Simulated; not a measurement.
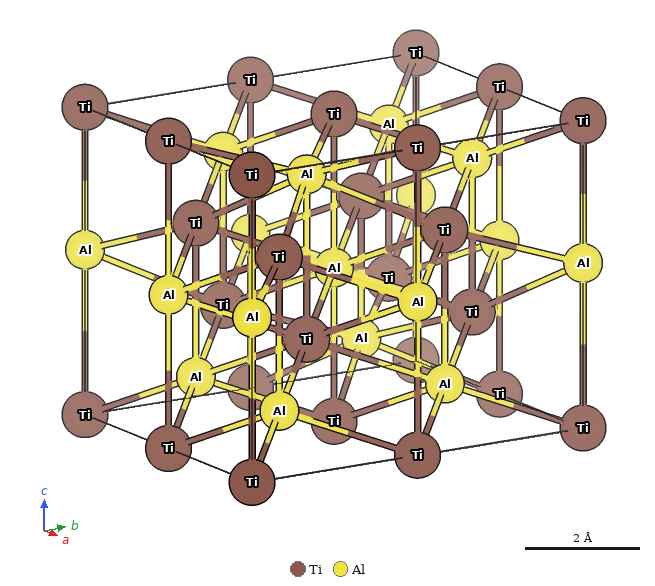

Crystal structure, ball-and-stick style, seen from a general direction. The conventional unit cell is outlined; an atom on or near a face, edge or corner is repeated at each equivalent position. Cell: a = 8.928 Å, b = 8.928 Å, c = 5.467 Å, α = 90.00°, β = 90.00°, γ = 120.00°.

Describe the arrangement of the atoms.

- The formula is TiAl.
- Space group R3m (No. 160), lattice rhombohedral (trigonal R).
- It has 24 atoms to the cell (12 Ti, 12 Al).
- Each Ti atom is coordinated by eight Al in a distorted cubic arrangement at about 2.5 to 2.9 Å. Each Al is bonded to eight Ti in a distorted cubic arrangement at about 2.5 to 2.9 Å. Some metal-metal contacts may not be counted.
- The bonds build a three-dimensional framework.

The structure comes from a structure listed in the Materials Project. The cell was then strained or its atoms displaced on purpose. A calculation with the program used it as input.

At this level of theory the cell isn't at rest (force components up to 0.9 eV/Å), so its distances can differ from those at equilibrium, the more so the softer the solid.

The PBEsol single point behind this (8 atoms in its input) took 44 s of wall time on one thread of AMD EPYC 9R45 (Zen 5), with a peak memory of 1.2 GiB. Command: `dft run input.yaml --threads 1 --pin off --max-ram 2560MiB --backend cpu --events-out ev --progress --plain --runs-dir out`. The host was shared with other jobs. The program was a development build.
